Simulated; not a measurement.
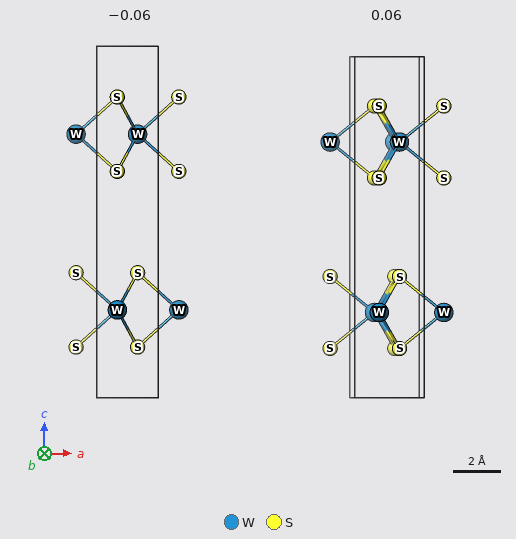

Solid WS₂ (set up in P6_3/mmc), under uniaxial strain along a (b, c and atoms relaxed), with energies (extrapolated to zero smearing) counted from the relaxed crystal, which is the row at zero. The picture shows the first and the last member. The picture is a ball-and-stick view of the cell of the calculation, seen along the b axis.

Computed with an electronic-structure code: DFT PBE, scalar-relativistic, plane waves, PAW. Settings: plane-wave cutoff 420 eV; k-point mesh 12 × 12 × 2; occupations gaussian; smearing width 0.02 eV; no spin polarisation; force threshold 0.008 eV/Å.

| strain | energy (meV/atom) | a (Å) | b (Å) | c (Å) | band gap (eV) |
| --- | --- | --- | --- | --- | --- |
| −0.06 | 54.47 | 2.997 | 3.170 | 15.095 | 1.64 |
| −0.04 | 22.76 | 3.060 | 3.175 | 15.024 | 1.72 |
| −0.02 | ? | ? | ? | ? | ? |
| 0.0 | 0.00 | 3.188 | 3.188 | 14.871 | 1.63 |
| 0.02 | 4.77 | 3.252 | 3.193 | 14.799 | 1.43 |
| 0.04 | 18.00 | 3.315 | 3.198 | 14.726 | 1.24 |
| 0.06 | 38.20 | 3.379 | 3.203 | 14.648 | 1.06 |

Estimate the missing row from the others, and compare with the calculation.

Answer. A parabola through three neighbouring rows (−0.06, −0.04, 0.0) gives, with Lagrange weights, (−0.3333)(54.47) + (1.0000)(22.76) + (0.3333)(0.00) = 4.61 meV/atom. The calculation gives 5.35 meV/atom (a = 3.124 Å, b = 3.182 Å, c = 14.949 Å). The estimate is 0.74 meV/atom too low. For the gap a parabola through the rows −0.06, −0.04, 0.0 gives 1.72 eV, and the calculation 1.74 eV (semilocal gaps, lower than measured ones as a rule). From the first member to the last: W–W 2.997 → 3.379 Å, S–W 2.389 → 2.454 Å, S–W 2.438 → 2.402 Å.

The whole series:

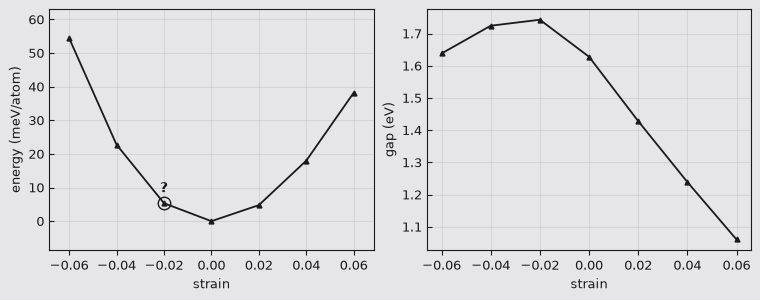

Whether another phase lies lower wasn't checked.

Limits of the set-up: without a dispersion correction the spacing of layers or molecules that only dispersion holds together is unreliable.

Wall time of the runs with 6 atoms in the input, where recorded: PBE single point, 13 s on one thread of Intel Xeon Platinum 8259CL (Skylake/Cascade Lake); PBE cell relaxation (6 runs), 4.7 to 6 min each on one thread of AMD EPYC (Zen 3). Launch command: `dft run input.yaml --threads 1 --pin off --max-ram 2560MiB --backend cpu --events-out ev --progress --plain --runs-dir out`. Each time covers all that its run computed. The hosts were shared, and the program was a development build.
